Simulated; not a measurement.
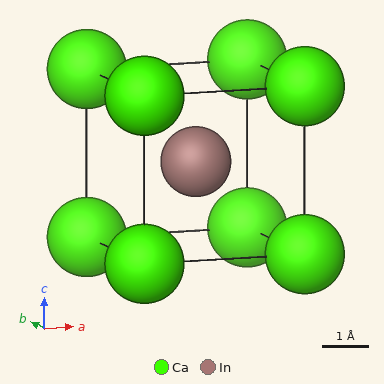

The image is a spheres-only drawing of a crystal, viewed slightly off an axis. The conventional unit cell is drawn as a box.

### Find the formula by counting the atoms in the cell.

CaIn. The cell holds 1 Ca, 1 In, counting shared atoms by their share.

### Which of the Bravais lattices applies?

Primitive cubic.

### What structure family is shown?

Caesium chloride (CsCl, B2) type.

Provenance: a structure listed in the Materials Project. Atoms and cell were optimised with DFT PBEsol+D3(BJ), scalar-relativistic, plane waves, PAW.

Cost: the PBEsol+D3(BJ) cell relaxation behind this (2 atoms in its input) took 5.8 s on one thread (processor not recorded). The program was a development build.
